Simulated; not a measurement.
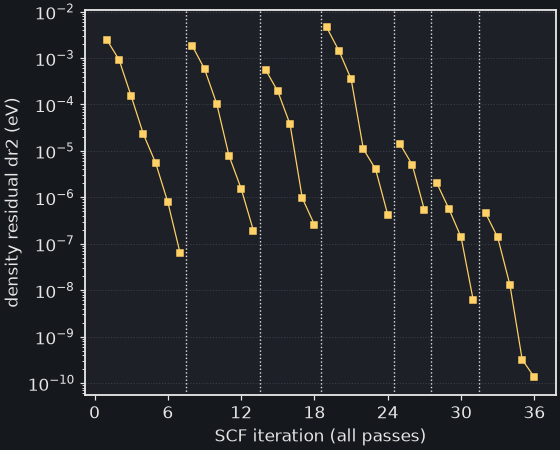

The plot shows the SCF iterations of a calculation: density residual dr2. Each stretch between dotted lines is the SCF of one geometry step of a relaxation. The starting density is a sum of atomic densities corrected by a trained network. Pass 7 re-solves the same geometry on a plane-wave basis chosen afresh for the new cell.

HfO2 (6 atoms in the cell), run with an electronic-structure code.

```
crystal:
  lattice:
    - [3.5076695115, 0.0, 0.0]
    - [0.0, 3.5076695115, 0.0]
    - [0.0, 0.0, 5.0594796084]
  atoms:
    - { symbol: Hf, position: [0.5, 0.5, 0.5] }
    - { symbol: Hf, position: [0.0, 0.0, 0.0] }
    - { symbol: O, position: [0.0, 0.5, 0.7044890633] }
    - { symbol: O, position: [0.5, 0.0, 0.7955109367] }
    - { symbol: O, position: [0.5, 0.0, 0.2955109367] }
    - { symbol: O, position: [0.0, 0.5, 0.2044890633] }
basis:
  ecutwfc: 420
kpoints:
  mp_grid: { grid: [6, 6, 4] }
hamiltonian:
  xc: pbe
scf:
  occupations: { method: gaussian, width: 0.02 }
  max_iter: 100
output:
  forces: true
  eigenvalues: true
  stress: true
relax:
  adjacent_minimum: "off"
  f_tol: 0.008
  max_steps: 50
  cell: { stress_tol: 0.08, p_target: 20.0 }
  max_displacement: 5.0
```

Command:
```bash
dft run input.yaml --threads 1 --pin off --max-ram 2560MiB --backend cpu --events-out ev --progress --plain --runs-dir out
```

### How did this run end?

The run converged; it took 36 iterations in all. There are 7 passes, of 7, 6, 5, 6, 3, 4 and 5 iterations. In pass 1, the residual falls at every step. The relaxation met its thresholds.

### Is anything amiss with this input?

The input holds an odd setting (relaxation steps far too long). The SCF closed; whether the result suffers isn't judged here.

Cost: the run behind this (6 atoms in its input) took 18 s of wall time on one thread of Intel Xeon 6975P-C (Granite Rapids), with a peak memory of 0.43 GiB. The host was shared, and the program was a development build.
